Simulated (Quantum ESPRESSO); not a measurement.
## Geometry relaxation, with input and output: Sc (part 2 of 2)

The same run, continued: Sc (P-1, 2 atoms in the cell); Kohn-Sham DFT of a periodic cell, rPW86PBE with rVV10, PseudoDojo 0.4 SR PBE stringent, no spin polarisation (Quantum ESPRESSO 7.5); cutoff 1061.24 eV, 4×4×2 k-mesh, fermi-dirac of 0.2 eV. The structure derives from a Materials Project entry.

Geometry of the input (Å; fractional positions):
```
1.9172  -1.9172  -1.7176
1.9172  1.9172  -1.7176
3.8344  0.0000  3.4352
Sc 0.9577  0.0147  0.0372
Sc 0.5423  0.4853  0.4628
```

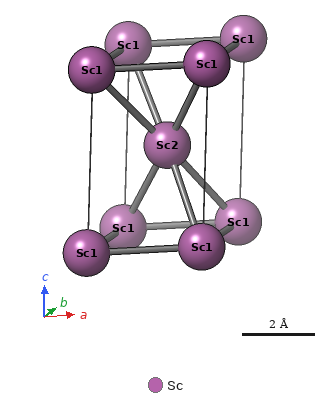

Figure 1. The geometry at step 5 of the log (ball-and-stick view of the cell of the calculation, seen slightly off an axis; atoms are numbered from 1 in the order of the input).

**Log, continued**
```
          k =-0.2093-0.0000-0.2336 (  3990 PWs)   bands (ev):

   -40.4579 -40.4566 -19.1021 -19.0972 -18.9800 -18.9736 -18.9189 -18.9155
     5.4355   5.4438   9.6817   9.7301   9.9878  10.0334  11.4870  11.5816
    11.7891  11.8099

          k = 0.1046 0.2093-0.1168 (  3973 PWs)   bands (ev):

   -40.4656 -40.4222 -19.2131 -19.1121 -19.0520 -18.9618 -18.9517 -18.9182
     5.0003   8.2295   8.9453   9.1799   9.8126  10.3164  11.2146  11.5443
    11.7744  12.0709

          k =-0.1046 0.2093-0.3504 (  3968 PWs)   bands (ev):

   -40.4469 -40.4410 -19.1787 -19.1749 -19.0062 -18.9823 -18.9447 -18.9235
     6.2084   6.4644   9.3232   9.4529   9.5549  10.0191  11.2915  11.6372
    12.0175  12.2090

          k =-0.2093-0.4185 0.2336 (  3964 PWs)   bands (ev):

   -40.4312 -40.4301 -19.2054 -19.2028 -19.0710 -19.0648 -18.9475 -18.9413
     7.4768   7.5137   8.9262   9.0354   9.4568   9.5783  11.6546  11.8003
    11.9348  11.9625

          k =-0.4185-0.4185-0.0000 (  3980 PWs)   bands (ev):

   -40.4347 -40.4266 -19.2851 -19.2753 -19.0434 -18.9920 -18.9294 -18.9028
     7.2335   7.3626   9.0992   9.1576   9.7089   9.9242  11.3188  11.8185
    11.9540  12.5313

          k = 0.2093 0.0000-0.2336 (  3962 PWs)   bands (ev):

   -40.4572 -40.4089 -19.2176 -19.1155 -19.0923 -19.0374 -18.9768 -18.9247
     5.4394   8.1779   8.6499   9.7019  10.0139  10.3479  10.9494  11.5373
    11.8230  11.8887

          k = 0.0000-0.0000-0.4672 (  3959 PWs)   bands (ev):

   -40.4373 -40.4289 -19.1306 -19.1032 -19.0521 -19.0472 -19.0413 -18.9949
     6.4499   6.9776   9.5372   9.8047  10.3283  10.3315  10.4354  11.0877
    11.4345  11.7298

          k =-0.1046-0.6278 0.1168 (  3951 PWs)   bands (ev):

   -40.4323 -40.4073 -19.2074 -19.2015 -19.1343 -19.0427 -19.0219 -18.9786
     7.4001   8.0544   8.4734   9.1016   9.2216  10.4904  11.8150  11.9666
    12.2257  12.3747

          k =-0.3139-0.6278-0.1168 (  3966 PWs)   bands (ev):

   -40.4229 -40.4167 -19.2326 -19.2220 -19.1031 -19.0623 -18.9928 -18.9742
     7.8211   8.1105   8.7263   8.8813   9.6372   9.9799  11.2381  11.3735
    12.1298  12.6669

          k = 0.0000-0.4185 0.0000 (  3994 PWs)   bands (ev):

   -40.4372 -40.4242 -19.1226 -19.0969 -19.0847 -19.0800 -19.0566 -18.9949
     6.4501   8.7516   8.7532   9.0494   9.5383  10.4313  11.0891  11.7264
    12.0423  12.0607

          k =-0.2093-0.4185-0.2336 (  3964 PWs)   bands (ev):

   -40.4310 -40.4303 -19.2080 -19.2067 -19.0612 -19.0597 -18.9497 -18.9474
     7.4932   7.4949   8.9756   8.9941   9.5108   9.5224  11.7209  11.7293
    11.9455  11.9485

          k =-0.4185 0.0000 0.4672 (  3928 PWs)   bands (ev):

   -40.4265 -40.3913 -19.2738 -19.1970 -19.1918 -19.0986 -19.0381 -18.9365
     7.3633   7.7831   8.0165   9.1217   9.7118  11.8091  12.5269  12.8171
    12.8178  12.9484

          k =-0.6278-0.0000 0.2336 (  3934 PWs)   bands (ev):

   -40.4103 -40.4075 -19.2130 -19.2085 -19.1181 -19.1130 -19.0521 -19.0368
     8.1460   8.2063   8.6128   8.6929  10.3211  10.3620  10.9058  10.9893
    12.9850  13.0157

          k =-0.1046 0.2093 0.1168 (  3973 PWs)   bands (ev):

   -40.4656 -40.4222 -19.2132 -19.1121 -19.0520 -18.9618 -18.9517 -18.9181
     5.0003   8.2295   8.9453   9.1796   9.8130  10.3171  11.2143  11.5437
    11.7748  12.0704

          k = 0.1046 0.2093 0.3504 (  3968 PWs)   bands (ev):

   -40.4469 -40.4410 -19.1786 -19.1750 -19.0062 -18.9823 -18.9447 -18.9235
     6.2084   6.4644   9.3226   9.4532   9.5551  10.0196  11.2914  11.6375
    12.0166  12.2094

          k = 0.2093-0.4185-0.2336 (  3964 PWs)   bands (ev):

   -40.4316 -40.4297 -19.2054 -19.2027 -19.0732 -19.0626 -18.9476 -18.9411
     7.4738   7.5167   8.9209   9.0413   9.4549   9.5803  11.6546  11.8000
    11.9402  11.9567

          k = 0.4185-0.4185 0.0000 (  3980 PWs)   bands (ev):

   -40.4347 -40.4266 -19.2851 -19.2752 -19.0434 -18.9920 -18.9294 -18.9028
     7.2335   7.3626   9.0952   9.1614   9.7074   9.9258  11.3187  11.8186
    11.9539  12.5319

          k = 0.1046-0.6278-0.1168 (  3951 PWs)   bands (ev):

   -40.4323 -40.4073 -19.2075 -19.2015 -19.1343 -19.0429 -19.0218 -18.9786
     7.4001   8.0545   8.4732   9.1020   9.2217  10.4899  11.8154  11.9653
    12.2271  12.3747

          k = 0.3139-0.6278 0.1168 (  3966 PWs)   bands (ev):

   -40.4228 -40.4167 -19.2326 -19.2219 -19.1032 -19.0624 -18.9927 -18.9743
     7.8210   8.1104   8.7264   8.8816   9.6368   9.9798  11.2381  11.3739
    12.1297  12.6667

     the Fermi energy is     9.0227 ev

!    total energy              =    -193.76602098 Ry
     estimated scf accuracy    <          2.8E-12 Ry
     smearing contrib. (-TS)   =      -0.03856181 Ry
     internal energy E=F+TS    =    -193.72745917 Ry

     The total energy is F=E-TS. E is the sum of the following terms:
     one-electron contribution =     -77.87898448 Ry
     hartree contribution      =      42.70080100 Ry
     xc contribution           =     -32.51850070 Ry
     ewald contribution        =    -126.03077499 Ry

     convergence has been achieved in   8 iterations

     Forces acting on atoms (cartesian axes, Ry/au):

     atom    1 type  1   force =     0.00047408   -0.00032890    0.00009461
     atom    2 type  1   force =    -0.00047408    0.00032890   -0.00009461

     Total force =     0.000827     Total SCF correction =     0.000012
     Energy error            =      3.2E-05 Ry
     Gradient error          =      4.7E-04 Ry/Bohr

     number of scf cycles    =  10
     number of bfgs steps    =   9

     energy             old  =    -193.7659887005 Ry
     energy             new  =    -193.7660209804 Ry

     CASE: energy            _new < energy            _old

     new trust radius        =       0.0046979347 bohr
     new conv_thr            =            4.7E-12 Ry

ATOMIC_POSITIONS (crystal)
Sc               0.9951503024       -0.0049964068       -0.0005481341
Sc               0.5048496976        0.5049964068        0.5005481341

     NEW-OLD atomic charge density approx. for the potential

     Self-consistent Calculation

     iteration #  1     ecut=    78.00 Ry     beta= 0.50
     Davidson diagonalization with overlap
     ethr =  1.00E-06,  avg # of iterations =  4.2

     Threshold (ethr) on eigenvalues was too large:
     Diagonalizing with lowered threshold

     Davidson diagonalization with overlap
     ethr =  2.35E-08,  avg # of iterations =  4.0

     total energy              =    -193.76602147 Ry
     estimated scf accuracy    <       0.00000541 Ry

     iteration #  2     ecut=    78.00 Ry     beta= 0.50
     Davidson diagonalization with overlap
     ethr =  2.46E-08,  avg # of iterations =  2.5

     total energy              =    -193.76602287 Ry
     estimated scf accuracy    <       0.00000413 Ry

     iteration #  3     ecut=    78.00 Ry     beta= 0.50
     Davidson diagonalization with overlap
     ethr =  1.88E-08,  avg # of iterations =  1.9

     total energy              =    -193.76602354 Ry
     estimated scf accuracy    <       0.00000002 Ry

     iteration #  4     ecut=    78.00 Ry     beta= 0.50
     Davidson diagonalization with overlap
     ethr =  9.15E-11,  avg # of iterations =  5.8

     total energy              =    -193.76602356 Ry
     estimated scf accuracy    <          7.7E-09 Ry

     iteration #  5     ecut=    78.00 Ry     beta= 0.50
     Davidson diagonalization with overlap
     ethr =  3.48E-11,  avg # of iterations =  2.4

     total energy              =    -193.76602356 Ry
     estimated scf accuracy    <          9.4E-10 Ry

     iteration #  6     ecut=    78.00 Ry     beta= 0.50
     Davidson diagonalization with overlap
     ethr =  4.27E-12,  avg # of iterations =  3.2

     total energy              =    -193.76602356 Ry
     estimated scf accuracy    <          3.1E-11 Ry

     iteration #  7     ecut=    78.00 Ry     beta= 0.50
     Davidson diagonalization with overlap
     ethr =  1.40E-13,  avg # of iterations =  5.2

     total energy              =    -193.76602356 Ry
     estimated scf accuracy    <          2.2E-11 Ry

     iteration #  8     ecut=    78.00 Ry     beta= 0.50
     Davidson diagonalization with overlap
     ethr =  1.01E-13,  avg # of iterations =  2.0

     End of self-consistent calculation

          k = 0.0000 0.0000 0.0000 (  3971 PWs)   bands (ev):

   -40.4877 -40.4265 -19.2812 -19.0380 -18.9289 -18.9208 -18.9148 -18.8961
     3.8763   7.3627   9.1282   9.7102  10.0799  10.7728  10.7744  11.4196
    11.8210  12.1963

          k =-0.2093-0.0000-0.2336 (  3990 PWs)   bands (ev):

   -40.4576 -40.4568 -19.1011 -19.0981 -18.9794 -18.9741 -18.9189 -18.9155
     5.4366   5.4427   9.6848   9.7270   9.9949  10.0265  11.4921  11.5765
    11.7871  11.8105

          k = 0.1046 0.2093-0.1168 (  3973 PWs)   bands (ev):

   -40.4656 -40.4222 -19.2131 -19.1121 -19.0520 -18.9618 -18.9518 -18.9181
     5.0003   8.2295   8.9452   9.1800   9.8125  10.3172  11.2142  11.5442
    11.7745  12.0706

          k =-0.1046 0.2093-0.3504 (  3968 PWs)   bands (ev):

   -40.4468 -40.4410 -19.1786 -19.1750 -19.0062 -18.9823 -18.9447 -18.9235
     6.2084   6.4644   9.3228   9.4535   9.5546  10.0195  11.2913  11.6375
    12.0171  12.2091

          k =-0.2093-0.4185 0.2336 (  3964 PWs)   bands (ev):

   -40.4315 -40.4299 -19.2055 -19.2026 -19.0724 -19.0633 -18.9477 -18.9411
     7.4754   7.5150   8.9248   9.0372   9.4538   9.5815  11.6537  11.8013
    11.9378  11.9588

          k =-0.4185-0.4185-0.0000 (  3980 PWs)   bands (ev):

   -40.4347 -40.4265 -19.2851 -19.2752 -19.0434 -18.9919 -18.9294 -18.9028
     7.2335   7.3625   9.0977   9.1586   9.7078   9.9257  11.3185  11.8187
    11.9539  12.5319

          k = 0.2093 0.0000-0.2336 (  3962 PWs)   bands (ev):

   -40.4572 -40.4089 -19.2176 -19.1155 -19.0923 -19.0374 -18.9768 -18.9246
     5.4394   8.1779   8.6500   9.7019  10.0139  10.3480  10.9496  11.5373
    11.8228  11.8886

          k = 0.0000-0.0000-0.4672 (  3959 PWs)   bands (ev):

   -40.4373 -40.4289 -19.1304 -19.1033 -19.0518 -19.0472 -19.0415 -18.9949
     6.4498   6.9777   9.5373   9.8050  10.3297  10.3315  10.4340  11.0877
    11.4351  11.7292

          k =-0.1046-0.6278 0.1168 (  3951 PWs)   bands (ev):

   -40.4323 -40.4073 -19.2075 -19.2014 -19.1342 -19.0427 -19.0219 -18.9786
     7.4001   8.0545   8.4735   9.1018   9.2215  10.4904  11.8158  11.9652
    12.2262  12.3749

          k =-0.3139-0.6278-0.1168 (  3966 PWs)   bands (ev):

   -40.4228 -40.4168 -19.2326 -19.2219 -19.1032 -19.0623 -18.9928 -18.9743
     7.8210   8.1105   8.7265   8.8813   9.6369   9.9798  11.2388  11.3736
    12.1293  12.6668

          k = 0.0000-0.4185 0.0000 (  3994 PWs)   bands (ev):

   -40.4372 -40.4241 -19.1224 -19.0971 -19.0848 -19.0798 -19.0567 -18.9949
     6.4501   8.7516   8.7530   9.0498   9.5379  10.4313  11.0892  11.7265
    12.0430  12.0599

          k =-0.2093-0.4185-0.2336 (  3964 PWs)   bands (ev):

   -40.4311 -40.4303 -19.2080 -19.2065 -19.0615 -19.0594 -18.9498 -18.9473
     7.4937   7.4943   8.9773   8.9925   9.5105   9.5228  11.7187  11.7316
    11.9458  11.9481

          k =-0.4185 0.0000 0.4672 (  3928 PWs)   bands (ev):

   -40.4265 -40.3912 -19.2738 -19.1970 -19.1918 -19.0985 -19.0381 -18.9365
     7.3633   7.7831   8.0166   9.1217   9.7118  11.8097  12.5271  12.8171
    12.8178  12.9486

          k =-0.6278-0.0000 0.2336 (  3934 PWs)   bands (ev):

   -40.4101 -40.4077 -19.2126 -19.2089 -19.1174 -19.1136 -19.0514 -19.0374
     8.1462   8.2061   8.6151   8.6908  10.3259  10.3573  10.9092  10.9856
    12.9859  13.0148

          k =-0.1046 0.2093 0.1168 (  3973 PWs)   bands (ev):

   -40.4656 -40.4222 -19.2131 -19.1121 -19.0520 -18.9618 -18.9518 -18.9181
     5.0003   8.2295   8.9452   9.1801   9.8124  10.3171  11.2142  11.5443
    11.7744  12.0707

          k = 0.1046 0.2093 0.3504 (  3968 PWs)   bands (ev):

   -40.4468 -40.4410 -19.1786 -19.1749 -19.0062 -18.9823 -18.9447 -18.9235
     6.2084   6.4644   9.3229   9.4534   9.5546  10.0195  11.2913  11.6375
    12.0173  12.2091

          k = 0.2093-0.4185-0.2336 (  3964 PWs)   bands (ev):

   -40.4314 -40.4299 -19.2055 -19.2026 -19.0720 -19.0637 -18.9477 -18.9411
     7.4759   7.5146   8.9257   9.0362   9.4541   9.5812  11.6537  11.8013
    11.9369  11.9597

          k = 0.4185-0.4185 0.0000 (  3980 PWs)   bands (ev):

   -40.4347 -40.4265 -19.2851 -19.2752 -19.0434 -18.9919 -18.9294 -18.9028
     7.2335   7.3625   9.0984   9.1580   9.7080   9.9254  11.3185  11.8187
    11.9539  12.5318

          k = 0.1046-0.6278-0.1168 (  3951 PWs)   bands (ev):

   -40.4323 -40.4073 -19.2075 -19.2014 -19.1343 -19.0427 -19.0220 -18.9786
     7.4001   8.0545   8.4735   9.1017   9.2215  10.4904  11.8157  11.9655
    12.2260  12.3749

          k = 0.3139-0.6278 0.1168 (  3966 PWs)   bands (ev):

   -40.4228 -40.4168 -19.2326 -19.2219 -19.1032 -19.0622 -18.9928 -18.9743
     7.8210   8.1105   8.7265   8.8813   9.6370   9.9799  11.2387  11.3736
    12.1293  12.6668

     the Fermi energy is     9.0227 ev

!    total energy              =    -193.76602356 Ry
     estimated scf accuracy    <          2.8E-13 Ry
     smearing contrib. (-TS)   =      -0.03856546 Ry
     internal energy E=F+TS    =    -193.72745810 Ry

     The total energy is F=E-TS. E is the sum of the following terms:
     one-electron contribution =     -77.87800411 Ry
     hartree contribution      =      42.70031939 Ry
     xc contribution           =     -32.51849304 Ry
     ewald contribution        =    -126.03128034 Ry

     convergence has been achieved in   8 iterations

     Forces acting on atoms (cartesian axes, Ry/au):

     atom    1 type  1   force =     0.00027268    0.00005256   -0.00017551
     atom    2 type  1   force =    -0.00027268   -0.00005256    0.00017551

     Total force =     0.000465     Total SCF correction =     0.000004
     Energy error            =      2.6E-06 Ry
     Gradient error          =      2.7E-04 Ry/Bohr

     bfgs converged in  11 scf cycles and  10 bfgs steps
     (criteria: energy <  1.0E-05 Ry, force <  4.0E-04 Ry/Bohr)

     End of BFGS Geometry Optimization

     Final energy             =    -193.7660235602 Ry

     File ./tmp/pwscf.bfgs deleted, as requested
Begin final coordinates

ATOMIC_POSITIONS (crystal)
Sc               0.9951503024       -0.0049964068       -0.0005481341
Sc               0.5048496976        0.5049964068        0.5005481341
End final coordinates

=------------------------------------------------------------------------------=
   JOB DONE.
=------------------------------------------------------------------------------=
```

**Trajectory as extended XYZ (Å, eV, eV/Å), 11 frames, from step=0 to step=10**
```
2
Lattice="1.9172 -1.9172 -1.7176 1.9172 1.9172 -1.7176 3.8344 0.0000 3.4352" Properties=species:S:1:pos:R:3:forces:R:3 step=0 energy=-2636.01030
Sc    2.0068   -1.8079   -1.5425   -0.7897  -0.5244  -1.1162
Sc    3.7448   -0.1093   -0.1751    0.7897   0.5244   1.1162
2
Lattice="1.9172 -1.9172 -1.7176 1.9172 1.9172 -1.7176 3.8344 0.0000 3.4352" Properties=species:S:1:pos:R:3:forces:R:3 step=1 energy=-2636.09161
Sc    1.9905   -1.8187   -1.5655   -0.6607  -0.4708  -0.9315
Sc    3.7611   -0.0986   -0.1521    0.6607   0.4708   0.9315
2
Lattice="1.9172 -1.9172 -1.7176 1.9172 1.9172 -1.7176 3.8344 0.0000 3.4352" Properties=species:S:1:pos:R:3:forces:R:3 step=2 energy=-2636.16559
Sc    1.9728   -1.8312   -1.5905   -0.5282  -0.4090  -0.7433
Sc    3.7788   -0.0860   -0.1271    0.5282   0.4090   0.7433
2
Lattice="1.9172 -1.9172 -1.7176 1.9172 1.9172 -1.7176 3.8344 0.0000 3.4352" Properties=species:S:1:pos:R:3:forces:R:3 step=3 energy=-2636.24826
Sc    1.9464   -1.8512   -1.6277   -0.3413  -0.3110  -0.4800
Sc    3.8052   -0.0660   -0.0899    0.3413   0.3110   0.4800
2
Lattice="1.9172 -1.9172 -1.7176 1.9172 1.9172 -1.7176 3.8344 0.0000 3.4352" Properties=species:S:1:pos:R:3:forces:R:3 step=4 energy=-2636.31218
Sc    1.9073   -1.8829   -1.6827   -0.0800  -0.1614  -0.1205
Sc    3.8443   -0.0343   -0.0349    0.0800   0.1614   0.1205
2
Lattice="1.9172 -1.9172 -1.7176 1.9172 1.9172 -1.7176 3.8344 0.0000 3.4352" Properties=species:S:1:pos:R:3:forces:R:3 step=5 energy=-2636.31915
Sc    1.8911   -1.8986   -1.7058    0.0282  -0.0889   0.0254
Sc    3.8605   -0.0186   -0.0118   -0.0282   0.0889  -0.0254
2
Lattice="1.9172 -1.9172 -1.7176 1.9172 1.9172 -1.7176 3.8344 0.0000 3.4352" Properties=species:S:1:pos:R:3:forces:R:3 step=6 energy=-2636.31954
Sc    1.8907   -1.9014   -1.7066    0.0314  -0.0758   0.0295
Sc    3.8609   -0.0158   -0.0110   -0.0314   0.0758  -0.0295
2
Lattice="1.9172 -1.9172 -1.7176 1.9172 1.9172 -1.7176 3.8344 0.0000 3.4352" Properties=species:S:1:pos:R:3:forces:R:3 step=7 energy=-2636.32001
Sc    1.8912   -1.9045   -1.7064    0.0299  -0.0608   0.0270
Sc    3.8604   -0.0127   -0.0112   -0.0299   0.0608  -0.0270
2
Lattice="1.9172 -1.9172 -1.7176 1.9172 1.9172 -1.7176 3.8344 0.0000 3.4352" Properties=species:S:1:pos:R:3:forces:R:3 step=8 energy=-2636.32058
Sc    1.8926   -1.9090   -1.7054    0.0239  -0.0393   0.0185
Sc    3.8591   -0.0082   -0.0122   -0.0239   0.0393  -0.0185
2
Lattice="1.9172 -1.9172 -1.7176 1.9172 1.9172 -1.7176 3.8344 0.0000 3.4352" Properties=species:S:1:pos:R:3:forces:R:3 step=9 energy=-2636.32102
Sc    1.8951   -1.9154   -1.7034    0.0122  -0.0085   0.0024
Sc    3.8566   -0.0018   -0.0142   -0.0122   0.0085  -0.0024
2
Lattice="1.9172 -1.9172 -1.7176 1.9172 1.9172 -1.7176 3.8344 0.0000 3.4352" Properties=species:S:1:pos:R:3:forces:R:3 step=10 energy=-2636.32105
Sc    1.8962   -1.9175   -1.7026    0.0070   0.0014  -0.0045
Sc    3.8554    0.0003   -0.0150   -0.0070  -0.0014   0.0045
```

**Results in brief**

```json
{"quantity": "outcome", "value": "converged"}
{"quantity": "space group (tolerance 0.01 Å)", "value": "P-1 (2) → C2/m (12)"}
{"quantity": "electrons treated", "value": "22"}
{"quantity": "free energy", "value": "−2636.3211 eV"}
{"quantity": "Fermi energy", "value": "9.023 eV"}
{"quantity": "gap on the k-point mesh", "value": "none (metallic)"}
{"quantity": "final volume", "value": "50.51 Å³"}
{"quantity": "largest force (length of the vector) at the end", "value": "0.008 eV/Å"}
{"quantity": "final cell", "value": "a = 3.210 Å, b = 3.210 Å, c = 5.148 Å, α = 84.96°, β = 84.96°, γ = 73.36°"}
{"quantity": "hardware", "value": "1 thread of AMD EPYC (Zen 4), 16 GiB of memory available, shared host"}
{"quantity": "wall time", "value": "1.7 min"}
{"quantity": "peak memory", "value": "0.13 GiB"}
```

**Notes**

Settings noted for this run: smearing set to fermi-dirac (from methfessel-paxton); width set to 0.2 (from 0.136); startingwfc set to atomic. Further notes kept with the run: potentials made for another functional. Points of doubt noted for this run: coarse mesh; potentials made for another functional. The k-point mesh may be coarse for a cell of this size, so the results may not be converged.
